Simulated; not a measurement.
# CaMn2As2 (P-3m1): single point with PBE

Aim: the single point of CaMn2As2 with PBE.

Everything below comes from runs of the program. Logs are shortened: lines on timing, memory, paths and dates and some standing lists are left out, and cuts for length are marked.

### 1 The structure

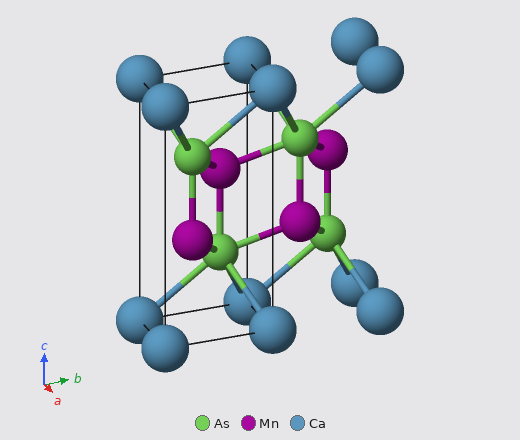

The structure, seen slightly off an axis (arsenic green, manganese purple, calcium blue).

The cell is a database's computed one.

### 2 Single point, PBE, collinear spin, ferromagnetic start

File input.yaml:

```yaml
crystal:
  lattice:
    - [4.0003377127, 0.0, 0.0]
    - [-2.0001688564, 3.4643940829, 0.0]
    - [0.0, 0.0, 6.995535]
  atoms:
    - { symbol: As, position: [0.3333333333, 0.6666666667, 0.270901] }
    - { symbol: As, position: [0.6666666667, 0.3333333333, 0.729099] }
    - { symbol: Mn, position: [0.6666666667, 0.3333333333, 0.384131], spin: 4.0 }
    - { symbol: Mn, position: [0.3333333333, 0.6666666667, 0.615869], spin: 4.0 }
    - { symbol: Ca, position: [0.0, 0.0, 0.0] }
hamiltonian:
  xc: pbe
  pseudopotentials: { kind: paw }
magnetization:
  spin_polarized: true
kpoints:
  mp_grid: { grid: [8, 8, 4] }
scf:
  occupations: { method: gaussian, width: 0.011 }
output:
  forces: true
  stress: true
  eigenvalues: true
```

Potentials or basis: built-in PAW.

Run with:

```console
> dft run input.yaml --threads 2 --pin off --max-ram 5632MiB --backend cpu --events-out ev --progress --plain --runs-dir out
```

Standard output:

```text
Warning: RAYON_NUM_THREADS=2 ignored (pool sized by the plan → 2); use --threads N
Engine: dft, x86_64-unknown-linux-gnu
Pseudopotentials: kind: paw
Pseudopotential: As, paw, valence charge 15, recommended cutoff 420 eV (normal), As.paw
Pseudopotential: Mn, paw, valence charge 15, recommended cutoff 420 eV (normal), Mn.paw
Pseudopotential: Ca, paw, valence charge 10, recommended cutoff 420 eV (normal), Ca.paw
Functional definition: PBE
  parameter kappa = 0.804
  parameter beta = 0.06672455060314922
  exchange = pbe_x(kappa = kappa, mu = beta*pi^2/3)
  correlation = pbe_c(beta = beta)
Crystal: 5 atoms, lattice volume = 96.949 Å³
Basis set: ecut = 420 eV, 1919 PW (Γ), exchange–correlation on 54×54×96 points (8 copies of the dense FFT grid, shifted against one another)
Bands: 47, of which v1, the nominal top of the filled ones, is band 35 counted from 1 (34 counted from 0)
Symmetry: 12 space group operations
Space group: P-3m1 (ITA 164), of the structure as read, at distance tolerance 4.6e-5 Å
Magnetic group: BNS 164.85 (UNI 1315), of the structure as read, at distance tolerance 4.6e-5 Å
k-points: 35 of 256
Non-local potential: As, projectors of the file, l = 0: 2, l = 1: 2, l = 2: 3, l = 3: 1
Non-local potential: Mn, projectors of the file, l = 0: 3, l = 1: 2, l = 2: 3, l = 3: 1
Non-local potential: Ca, projectors of the file, l = 0: 3, l = 1: 2, l = 2: 2
PAW form: soft (Blöchl's): semilocal exchange-correlation on the pseudo side does not see the compensation charge
PAW one-centre angular grid: As, 590 points (default); XC on 64 Gauss nodes
PAW one-centre angular grid: Mn, 590 points (default); XC on 64 Gauss nodes
PAW one-centre angular grid: Ca, 110 points (default); XC on 64 Gauss nodes
Initial density: superposition of atomic densities (chi_scale 0.1, normalization cell, long waves kept (reshape's long-wave potential 0.10 eV rms))
Starting moments: Σ|m| = 8 μB on 2 of 5 sites
Initial wavefunctions: pseudopotential atomic-orbital guess
Functional: x = pbe(κ = 0.804, μ = 0.2195149727645171), c = pbe(β = 0.06672455060314922)
SCF iter   1: F=—  HF=-19328.862498 eV  |F-HF|=—  |Δ(HF+E_count)|=         —  Δρ=4.23e-2 (↑3.32e-2 ↓4.23e-2)  dr2=6.11e0  dr2_m=6.66e-1  M=6.298 μB ∫|m|=6.923 μB  β_m=0.30  ethr=3.10e-3  ⟨swp⟩=8.1  Hψ=14081  notcnv=0
Mixer restart at iter 1: flushing history
preconditioner: auto → Kerker (q_TF=auto, 2.584 Å⁻¹)  [metal: Δε(μ)=0.007 eV  Ē_g=6.324 eV  σ=0.011 eV  W_gap=0.33  n_scr=34 (ndim 8)  ℏωp=19.2 eV  f_vac=0.000  D(μ)=8.21/eV (n_scr^D=98)]
spin=Collinear: Kerker preconditioning applied to the charge; magnetization (m = ρ↑ − ρ↓) channel mixes plain (no charge-response kernel on spin).
SCF iter   2: F=—  HF=-19328.658490 eV  |F-HF|=—  |Δ(HF+E_count)|=   2.04e-1  Δρ=4.20e-2 (↑3.06e-2 ↓4.20e-2)  dr2=2.61e0  dr2_m=8.92e-1  M=5.759 μB ∫|m|=6.463 μB  β_m=0.54  ethr=3.10e-3  ⟨swp⟩=2.3  Hψ=4426  notcnv=0  defer=298
SCF iter   3: F=—  HF=-19329.109216 eV  |F-HF|=—  |Δ(HF+E_count)|=   4.51e-1  Δρ=1.72e-2 (↑1.16e-2 ↓1.72e-2)  dr2=3.73e-1  dr2_m=1.40e-1  M=5.225 μB ∫|m|=5.927 μB  β_m=0.73  ethr=3.10e-3  ⟨swp⟩=2.7  Hψ=4746  notcnv=0  defer=298
SCF iter   4: F=—  HF=-19329.128728 eV  |F-HF|=—  |Δ(HF+E_count)|=   1.95e-2  Δρ=3.29e-3 (↑3.29e-3 ↓2.77e-3)  dr2=4.69e-2  dr2_m=8.85e-4  M=5.125 μB ∫|m|=5.779 μB  β_m=0.80  ethr=5.33e-4  ⟨swp⟩=3.1  Hψ=5406  notcnv=0  defer=357
SCF iter   5: F=—  HF=-19329.127514 eV  |F-HF|=—  |Δ(HF+E_count)|=         —  Δρ=1.47e-3 (↑1.24e-3 ↓1.47e-3)  dr2=1.07e-2  dr2_m=2.84e-4  M=5.137 μB ∫|m|=5.793 μB  β_m=0.80  ethr=6.70e-5  ⟨swp⟩=2.9  Hψ=5948  notcnv=0  defer=360
Mixer restart at iter 5: flushing history
SCF iter   6: F=—  HF=-19329.126732 eV  |F-HF|=—  |Δ(HF+E_count)|=   7.81e-4  Δρ=1.97e-3 (↑1.97e-3 ↓1.01e-3)  dr2=7.61e-3  dr2_m=3.02e-4  M=5.134 μB ∫|m|=5.783 μB  β_m=0.76  ethr=1.53e-5  ⟨swp⟩=3.0  Hψ=5869  notcnv=0  defer=360
SCF iter   7: F=—  HF=-19329.127268 eV  |F-HF|=—  |Δ(HF+E_count)|=   5.36e-4  Δρ=7.85e-4 (↑7.85e-4 ↓5.14e-4)  dr2=2.25e-3  dr2_m=6.92e-5  M=5.145 μB ∫|m|=5.796 μB  β_m=0.77  ethr=1.09e-5  ⟨swp⟩=3.0  Hψ=6470  notcnv=0  defer=360
SCF iter   8: F=—  HF=-19329.127252 eV  |F-HF|=—  |Δ(HF+E_count)|=   1.62e-5  Δρ=4.50e-4 (↑4.50e-4 ↓3.12e-4)  dr2=7.90e-4  dr2_m=1.99e-5  M=5.141 μB ∫|m|=5.790 μB  β_m=0.73  ethr=3.21e-6  ⟨swp⟩=2.1  Hψ=4382  notcnv=0  defer=360
SCF iter   9: F=—  HF=-19329.127205 eV  |F-HF|=—  |Δ(HF+E_count)|=   4.68e-5  Δρ=3.06e-4 (↑3.06e-4 ↓1.47e-4)  dr2=2.22e-4  dr2_m=8.99e-6  M=5.146 μB ∫|m|=5.795 μB  β_m=0.80  ethr=1.13e-6  ⟨swp⟩=2.0  Hψ=5591  notcnv=0  defer=360
SCF iter  10: F=—  HF=-19329.127230 eV  |F-HF|=—  |Δ(HF+E_count)|=   2.45e-5  Δρ=9.44e-5 (↑8.60e-5 ↓9.44e-5)  dr2=4.34e-5  dr2_m=7.38e-8  M=5.144 μB ∫|m|=5.794 μB  β_m=0.90  ethr=3.17e-7  ⟨swp⟩=2.0  Hψ=4411  notcnv=0  defer=360
SCF iter  11: F=—  HF=-19329.127222 eV  |F-HF|=—  |Δ(HF+E_count)|=   8.15e-6  Δρ=2.16e-5 (↑2.16e-5 ↓1.19e-5)  dr2=2.36e-6  dr2_m=7.85e-8  M=5.142 μB ∫|m|=5.792 μB  β_m=0.95  ethr=6.20e-8  ⟨swp⟩=2.0  Hψ=4048  notcnv=0  defer=360
SCF iter  12: F=—  HF=-19329.127222 eV  |F-HF|=—  |Δ(HF+E_count)|=   9.05e-8  Δρ=1.70e-5 (↑1.70e-5 ↓8.80e-6)  dr2=1.13e-6  dr2_m=1.79e-8  M=5.142 μB ∫|m|=5.792 μB  β_m=0.97  ethr=3.38e-9  ⟨swp⟩=2.0  Hψ=3811  notcnv=0  defer=360
SCF iter  13: F=—  HF=-19329.127222 eV  |F-HF|=—  |Δ(HF+E_count)|=   7.30e-8  Δρ=2.35e-6 (↑2.35e-6 ↓1.78e-6)  dr2=1.90e-8  dr2_m=4.60e-10  M=5.142 μB ∫|m|=5.792 μB  β_m=0.99  ethr=1.61e-9  ⟨swp⟩=2.0  Hψ=3723  notcnv=0  defer=360
SCF iter  14: F=-19329.127222 eV  HF=-19329.127222 eV  |F-HF|=4.84e-10  |Δ(HF+E_count)|=   4.03e-9  Δρ=5.96e-7 (↑4.41e-7 ↓5.96e-7)  dr2=1.01e-9  dr2_m=2.81e-11  M=5.143 μB ∫|m|=5.792 μB  ethr=2.71e-11  ⟨swp⟩=8.6  Hψ=13025  notcnv=0
SCF 1 converged in 14 iterations: F = -19329.127222 eV  dr2 = 1.01e-9
WARN: an SCF from antiferromagnetic starting moments (0.00, 0.00, -4.00, 4.00, 0.00 Bohr magnetons, atom by atom) was not made, by what the run has read of turns of its moments that order reads lower: the deck asks for what bars it, or types moments that do (magnetization.spin_polarized, in the input reference, names some of the keys), or the run goes by scf.lower_state_search: light, the default, which as a rule tries one only behind a close that has lost an order of both signs, or on which an open d or half-filled 4f shell of a PAW file has lost a moment that was set nearer to Hund's than to what is left; or, under a Hubbard U, one that names an f shell that the input leaves bare beside given moments, or a larger moment for a shell of low spin that is given one. standard, with a start from the atoms, tries one behind each close (in a relaxation, ahead of its steps or at their end). To set out from that order, type those moments (crystal.atoms[].spin; where shells were raised to Hund's moment, beside crystal.symmetry.detect: false) under scf.lower_state_search: light. The bands of the close that named these starting moments, or of the one ahead of a search that led to it (under cold or Methfessel-Paxton smearing those of the Gaussian ahead of it) read a cost of -173.09 meV for the turn to them, carried on from a small turn (-173.09 by the pairs of d shells alone)
SCF converged after 14 iterations
Magnetization: 5.1425 μB (37.5713 up, 32.4287 down)
Absolute magnetization: 5.7881 μB (∫|ρ↑−ρ↓|, with the PAW one-centre terms)
Spin contamination: 0.2064 ħ² per cell (⟨S²⟩ above its minimum at these occupations)
Per-site moments (μB) at R_I (Å): [(-0.09111946109802153, 0.9954597336255), (-0.09111946109802231, 0.9954597336255), (2.495741002147429, 0.9954597336255), (2.495741002147428, 0.9954597336255), (-0.009039370287024243, 1.2323763316485457)]
Free energy (F): -19329.127222 eV
Harris-Foulkes:  -19329.127222 eV  (|F-HF|=4.84e-10)
Internal energy: -19329.126945 eV  (E = F + TS)
E sigma→0 (E₀):  -19329.127083 eV
Entropy (-TS):   -0.000276 eV (-0.055 meV/atom)
Fermi energy:    11.265597 eV
--- Per-component energies (eV) ---
  E_band       = -1116.911460
  E_kinetic    = 1097.926534
  E_local      = -9458.690051  (includes V_loc(G=0)·N_el)
  E_nonlocal   = -787.148727
  E_hartree    = 4430.398730
  E_xc         = -523.721115
  E_vxc        = -621.801926  (∫ρ·V_xc dr)
  E_paw        = -7135.002387  (= ΣΔE_a)
  E_vpaw       = -207.994823  (= ΣTr[D̂ρ^β])
  E_aug_tail   = -0.000008  (compensation charges beyond the density's cutoff)
  E_ewald      = -6952.889922
  E_smearing   = -0.000276  (= −TS)
  E_closure    = 0.000000  (closes the sum)
  Σ components = -19329.127222   (vs F -19329.127222, Δ=0.00e0)
--- Forces (eV/Å), atoms counted from 1 ---
  atom   1  As    -0.00000000     0.00000000     0.05297005
  atom   2  As     0.00000000    -0.00000000    -0.05297005
  atom   3  Mn     0.00000000    -0.00000000     0.05098885
  atom   4  Mn    -0.00000000     0.00000000    -0.05098885
  atom   5  Ca    -0.00000000    -0.00000000    -0.00000000
  max |Σ_I F_I| component: 1.27e-17 eV/Å
--- Stress (GPa, compression-positive) ---
       -0.855644      -0.000000       0.000000
       -0.000000      -0.855644      -0.000000
        0.000000      -0.000000      -0.538840
  P = ⅓ Tr σ = -0.7500 GPa (-7.500 kbar)
--- Band table (eV; the first three rows and the last of 70) ---
  k-point 0 ↑: bands = ["-69.0445", "-69.0295", "-37.8844", "-37.8844", "-37.8403", "-37.8403", "-37.7001", "-37.6585", "-29.5958", "-24.0343", "-24.0328", "-24.0314", "-24.0314", "-24.0312", "-24.0312", "-24.0158", "-24.0158", "-24.0154", "-24.0154", "-10.6694", "-10.6035", "-10.6035", "-0.8433", "0.2341", "6.1924", "7.5965", "7.5965", "7.6158", "7.8662", "7.8662", "9.2968", "9.2968", "9.8098", "10.2291", "10.2291", "12.1223", "12.1223", "13.1482", "13.1809", "13.5315", "13.5315", "14.0961", "14.5908", "14.5908", "15.0004", "15.4236", "15.4236"]
  k-point 1 ↑: bands = ["-69.0445", "-69.0295", "-37.8844", "-37.8844", "-37.8403", "-37.8403", "-37.7001", "-37.6585", "-29.5958", "-24.0343", "-24.0327", "-24.0314", "-24.0314", "-24.0312", "-24.0312", "-24.0157", "-24.0157", "-24.0154", "-24.0154", "-10.6697", "-10.6035", "-10.6035", "-0.7374", "0.0823", "6.3643", "7.5500", "7.5500", "7.5996", "7.9113", "7.9113", "9.3370", "9.3370", "9.7974", "10.1983", "10.1983", "11.9363", "12.2087", "12.2087", "13.1888", "13.1888", "14.1328", "14.6612", "14.6612", "14.7995", "14.8650", "15.8374", "15.8374"]
  k-point 2 ↑: bands = ["-69.0445", "-69.0295", "-37.8844", "-37.8844", "-37.8403", "-37.8403", "-37.7001", "-37.6585", "-29.5958", "-24.0344", "-24.0327", "-24.0313", "-24.0313", "-24.0313", "-24.0313", "-24.0157", "-24.0157", "-24.0155", "-24.0155", "-10.6700", "-10.6035", "-10.6035", "-0.5724", "-0.1270", "6.5566", "7.5133", "7.5133", "7.5668", "7.9468", "7.9468", "9.3793", "9.3793", "9.7853", "10.1662", "10.1662", "11.4541", "12.3580", "12.3580", "12.8522", "12.8522", "14.2841", "14.6214", "14.6733", "14.6733", "15.9701", "16.4405", "16.4405"]
  k-point 34 ↓: bands = ["-66.2416", "-66.2393", "-35.1763", "-35.1705", "-35.0436", "-35.0083", "-34.9991", "-34.9770", "-29.5934", "-24.0529", "-24.0527", "-24.0519", "-24.0516", "-24.0464", "-24.0462", "-24.0381", "-24.0378", "-24.0378", "-24.0376", "-10.6963", "-10.6649", "-10.6555", "0.3901", "0.5193", "6.7700", "6.8723", "7.7519", "7.8350", "8.8263", "8.8400", "10.5297", "11.0407", "11.2077", "11.2619", "12.1333", "12.4730", "12.5698", "12.9804", "13.2059", "13.6826", "14.7088", "15.1527", "15.6560", "16.3308", "16.9533", "17.1010", "17.3883"]
```

Run time: 6.5 s. Hardware: 2 threads of Intel Xeon 6975P-C (Granite Rapids), shared host; peak memory 0.62 GiB.

Results:

- Free energy: -19329.1272 eV
- Pressure: -0.8 GPa
- Largest force: 0.053 eV/Å
- Band gap on the k mesh: none (metal or under the smearing width)
- Net moment: 5.14 μB per cell
- Absolute moment: 5.79 μB per cell
- Site moments: As -0.09; Mn +2.50; Ca -0.01 μB

Forces on the atoms (eV/Å):
```
As   0.000  0.000  0.053
As   0.000  0.000 -0.053
Mn   0.000  0.000  0.051
Mn   0.000  0.000 -0.051
Ca   0.000  0.000  0.000
```

Stress tensor (GPa, compression positive):
```
-0.86  0.00  0.00
 0.00 -0.86  0.00
 0.00  0.00 -0.54
```

Caveat: the magnetic or orbital state may not be the lowest; only a ferromagnetic start was run, and an antiferromagnetic order may lie lower in energy.
